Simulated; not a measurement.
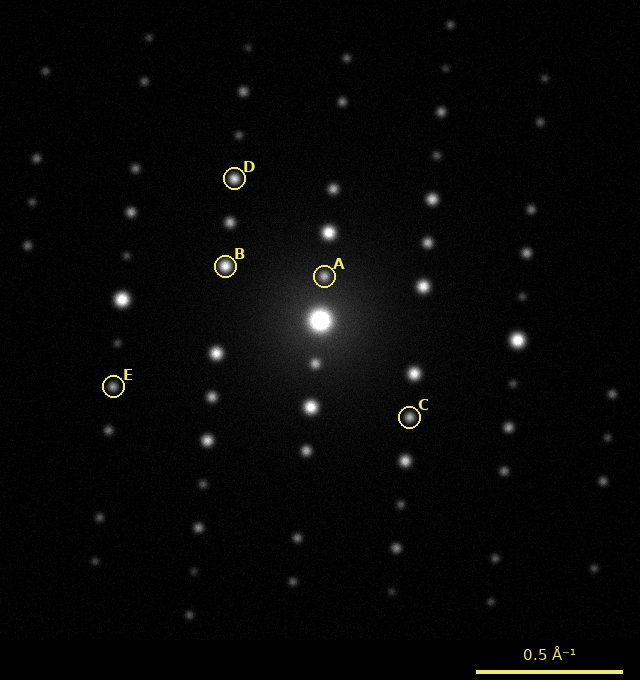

Kinematic zone-axis pattern, calculated for 120 keV electrons with B = 0.8 Å². The zone axis points towards the electron source and the pattern is seen from the source side.

Crystal: Si3N4, space group P6_3/m (No. 176), a = 7.66 Å, c = 2.93 Å (hexagonal axes). Structure: the end point of a relaxation with DFT, PAW plane waves, pbe.

| atom | site | symmetry | x | y | z |
| --- | --- | --- | --- | --- | --- |
| Si | 6h | m.. | 0.7689 | 0.1750 | 0.7500 |
| N | 6h | m.. | 0.0308 | 0.3300 | 0.7500 |
| N | 2c | -6.. | 0.6667 | 0.3333 | 0.7500 |

Spot A is indexed 0 -1 0 and spot B 0 -1 -1.

Question: What are the indices of the remaining marked spots?

Answer: C = −A − B = 0 2 1 (d = 2.195 Å). D = 2A + B = 0 -3 -1 (d = 1.765 Å). E = −4A + 2B = 0 2 -2 (d = 1.339 Å).

Question: Which zone axis is this?

Answer: The cross product of A and B is parallel to [100]; every spot obeys hu + kv + lw = 0.

Question: What are the spacings of A and B and the angle between them?

Answer: d(A) = 6.637 Å, d(B) = 2.678 Å, and the angle is 66.2°.

Timing: the run behind this (14 atoms in its input) took 2.7 min of wall time on 2 threads of Arm Neoverse N1, with a peak memory of 0.52 GiB. Launch command: `dft run input.yaml --threads 2 --pin off --max-ram 2560MiB --backend cpu --events-out ev --progress --plain --runs-dir out`. The host was shared, and the program was a development build.
